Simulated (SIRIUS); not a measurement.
## Energy of AlAs along an even scaling of the cell

System: AlAs (F-43m, 2 atoms in the cell).
Method: Kohn-Sham DFT of a periodic cell, PBEsol, dojo-sr-pbesol-0.4.1-standard, no spin polarisation (SIRIUS 7.12.0).

The 7 runs differ only in the geometry, by an even scaling of the cell at fixed fractional positions. The structure derives from an entry of the Crystallography Open Database.

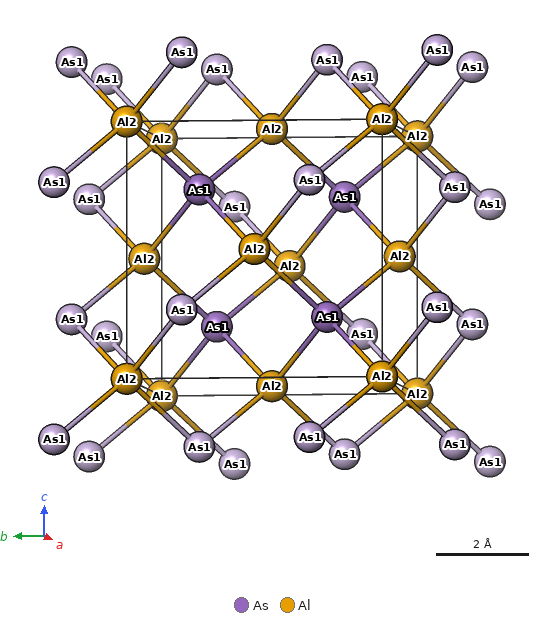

Figure 1. The structure of run 4 (ball-and-stick view of the cell 4 times as large as that of the calculation, set on its symmetry axes, seen at an oblique angle; neighbours outside the cell are drawn fainter; atoms are numbered from 1 in the order of the input). An atom can appear more than once, as a periodic image.

**Input of run 4**
```
{
  "control": {
    "processing_unit": "cpu",
    "verbosity": 2,
    "num_bands_to_print": 16,
    "print_forces": true,
    "print_stress": true
  },
  "parameters": {
    "electronic_structure_method": "pseudopotential",
    "xc_functionals": ["XC_GGA_X_PBE_SOL", "XC_GGA_C_PBE_SOL"],
    "gk_cutoff": 9.2,
    "pw_cutoff": 18.4,
    "ngridk": [8, 8, 8],
    "shiftk": [0, 0, 0],
    "smearing": "fermi_dirac",
    "smearing_width": 0.0018374661,
    "num_bands": 16,
    "num_mag_dims": 0,
    "num_dft_iter": 100,
    "energy_tol": 1e-08,
    "density_tol": 1e-06
  },
  "iterative_solver": {
    "type": "davidson",
    "min_tolerance": 1e-10
  },
  "mixer": {
    "type": "anderson",
    "beta": 0.7,
    "max_history": 8
  },
  "settings": {
    "tol_ne": 1e-10,
    "pseudo_grid_cutoff": 6.5
  },
  "unit_cell": {
    "lattice_vectors": [
      [0.0, 5.348680823141, 5.348680823141],
      [5.348680823141, 0.0, 5.348680823141],
      [5.348680823141, 5.348680823141, 0.0]
    ],
    "atom_coordinate_units": "lattice",
    "atom_types": ["As", "Al"],
    "atom_files": {
      "As": "As.json",
      "Al": "Al.json"
    },
    "atoms": {
      "As": [
        [0.75, 0.75, 0.75]
      ],
      "Al": [
        [0.0, 0.0, 0.0]
      ]
    }
  }
}
```

Command:
```bash
upf_to_json As.upf
upf_to_json Al.upf
OMP_NUM_THREADS=1 sirius.scf --input=sirius.json --output=out.json --task=0
```

Lattice vectors (Å) and fractional positions of run 4:
```
   0.000000    2.830400    2.830400
   2.830400    0.000000    2.830400
   2.830400    2.830400    0.000000
As  0.750000  0.750000  0.750000
Al  0.000000  0.000000  0.000000
```

Run 3 differs from it as follows:
```diff
-      [0.0, 5.348680823141, 5.348680823141],
-      [5.348680823141, 0.0, 5.348680823141],
-      [5.348680823141, 5.348680823141, 0.0]
+      [0.0, 5.312782554832, 5.312782554832],
+      [5.312782554832, 0.0, 5.312782554832],
+      [5.312782554832, 5.312782554832, 0.0]
```

**Results, with one run withheld**

| run | volume per atom (Å³) | free energy per atom, from the lowest run given (meV) | pressure (GPa) | gap on the mesh (eV) |
| --- | --- | --- | --- | --- |
| 1 | 21.314 | 25.48 | 5.75 | 1.21 |
| 2 | 21.768 | 11.98 | 3.82 | 1.25 |
| 3 | 22.221 | ? | ? | ? |
| 4 | 22.675 | 0.00 | 0.52 | 1.33 |
| 5 | 23.128 | 0.55 | −0.89 | 1.36 |
| 6 | 23.582 | 4.89 | −2.16 | 1.39 |
| 7 | 24.035 | 12.64 | −3.30 | 1.42 |

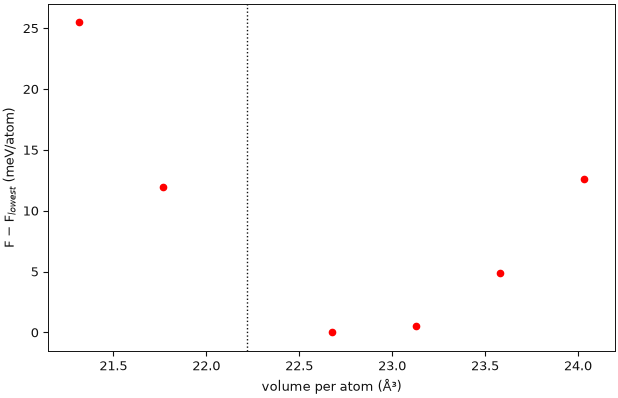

Figure 2. Free energy per atom of the runs given; the dotted line marks run 3.

Fit the runs given and predict run 3.

A cubic polynomial in V^(−2/3) (the Birch–Murnaghan form), fitted to the 6 runs given, misses them by under 0.01 meV per atom. With x = V^(−2/3) − 0.12467 Å⁻², it reads F = −0.11598 + 658.96 x + 7.4877e+05 x² + 5.2549e+05 x³ (meV per atom). At run 3 it gives 3.67 meV per atom, and the run itself gives 3.66. The slope of the fit gives a pressure −dF/dV of 2.09 GPa there, and the run prints 2.08 GPa. The fit has its minimum at 22.838 Å³ per atom, where V d²F/dV² gives 72 GPa: the bulk modulus at this level, since symmetry fixes the shape and the positions. The gap on the mesh goes, without turning, from 1.21 eV in run 1 to 1.42 eV in run 7; run 3 has 1.29 eV. These are gaps of this functional on this mesh, which can miss the band edges; they aren't the measured gap.

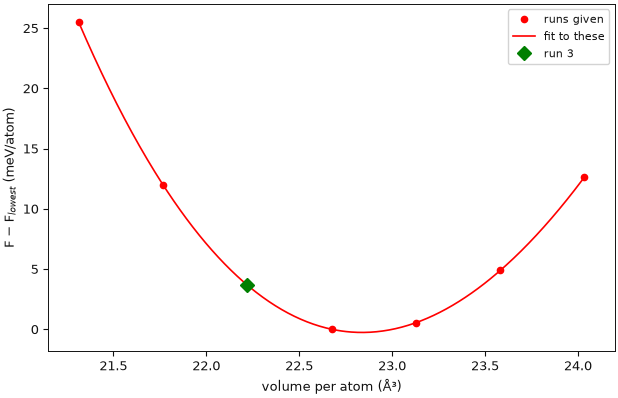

Figure 3. The fit and the withheld run.

**Some lines of the output (run 3)**
```
[...]
[find] Total energy                   :    -108.28471443 (Ha),    -216.56942887 (Ry)
[find] Free energy (E-TS)             :    -108.28471444 (Ha),    -216.56942887 (Ry)
[find] band gap (eV)                  :       1.29033504
[find] Efermi                         :       0.26763248
[find] Total energy                   :    -108.28471444 (Ha),    -216.56942887 (Ry)
[find] band gap (eV)                  :       1.29034004
[find] Efermi                         :       0.26763255
[find] Free energy (E-TS)             :    -108.28471444 (Ha),    -216.56942888 (Ry)
[find] band gap (eV)                  :       1.29032657
[find] Efermi                         :       0.26763272
[find] band gap (eV)                  :       1.29033613
[find] Efermi                         :       0.26763251
[find] band gap (eV)                  :       1.29034291
[find] Efermi                         :       0.26763230
```

Cost: 7 timed runs behind this (PBEsol single point; inputs of 2 atoms) took 22 to 24 s of wall time each (median 23 s), on one thread of Intel Xeon 6975P-C (Granite Rapids). The hosts were shared with other jobs, which can slow a run.
